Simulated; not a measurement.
Read the following structure.

```
CELL_PARAMETERS angstrom
3.00571 0.00000 0.00000
-1.50285 2.60302 0.00000
0.00000 0.00000 14.23349
ATOMIC_POSITIONS crystal
W 0.00000 0.00000 0.00000
N 0.33333 0.66667 0.92687
N 0.00000 0.00000 0.73979
W 0.66667 0.33333 0.33333
N 0.00000 0.00000 0.26021
N 0.66667 0.33333 0.07313
W 0.33333 0.66667 0.66667
N 0.66667 0.33333 0.59354
N 0.33333 0.66667 0.40646
```

Q: Work out the structure from the coordinates.

A: The stoichiometry is WN₂. The lattice is rhombohedral (trigonal R) and the space group R-3m (No. 166). Its structure type: cadmium chloride (CdCl₂) type. The cell comprises 3 formula units: 3 W, 6 N. The W atoms are each bonded to six N in a distorted octahedral arrangement at 2.02 Å. Around each N lie three W in a trigonal pyramidal arrangement at 2.02 Å. Some metal-metal contacts may not be counted. The contacts within bonding distance build WN2 layers parallel to (001).

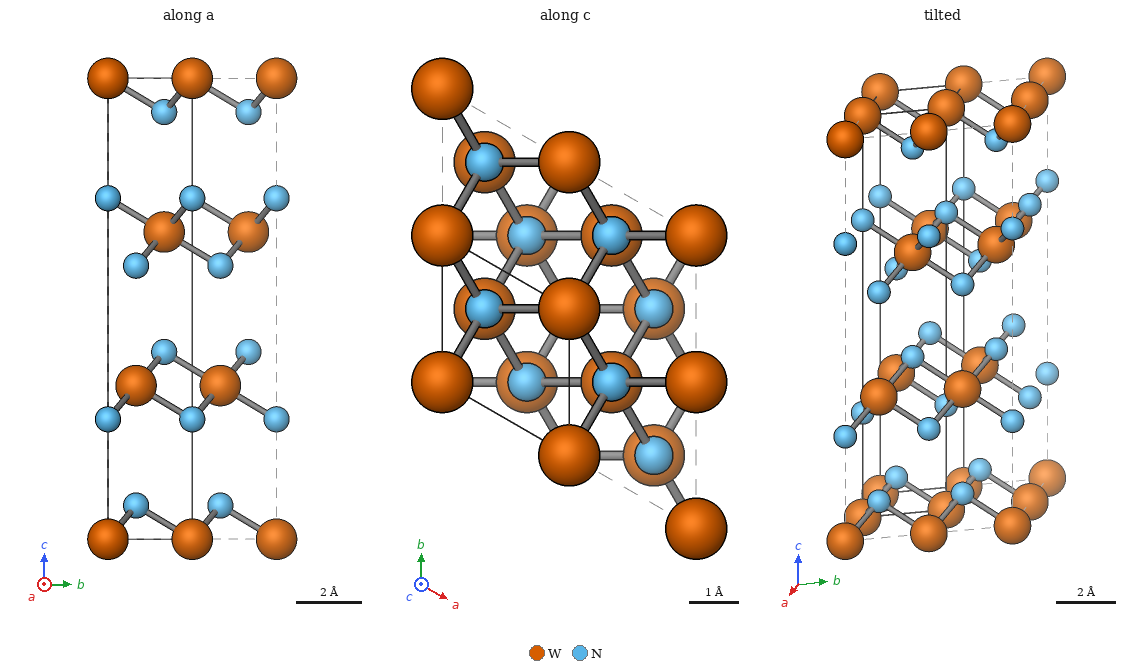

The image is a ball-and-stick drawing of a crystal, viewed along the a axis, along the c axis and slightly off an axis. A 2×2×1 array of cells is drawn; the conventional unit cell has the solid edges.

Provenance: a structure based on an entry of the Crystallography Open Database. The geometry was optimised with DFT PBE+D3(BJ), scalar-relativistic, plane waves, PAW.

The PBE+D3(BJ) cell relaxation behind this (3 atoms in its input) needed 12 s of wall time on 2 threads of Arm Neoverse V2, with a peak memory of 0.41 GiB. Command: `dft run input.yaml --threads 2 --pin off --max-ram 5120MiB --backend cpu --events-out ev --progress --plain --runs-dir out`. The host was shared with other jobs. The program was a development build.
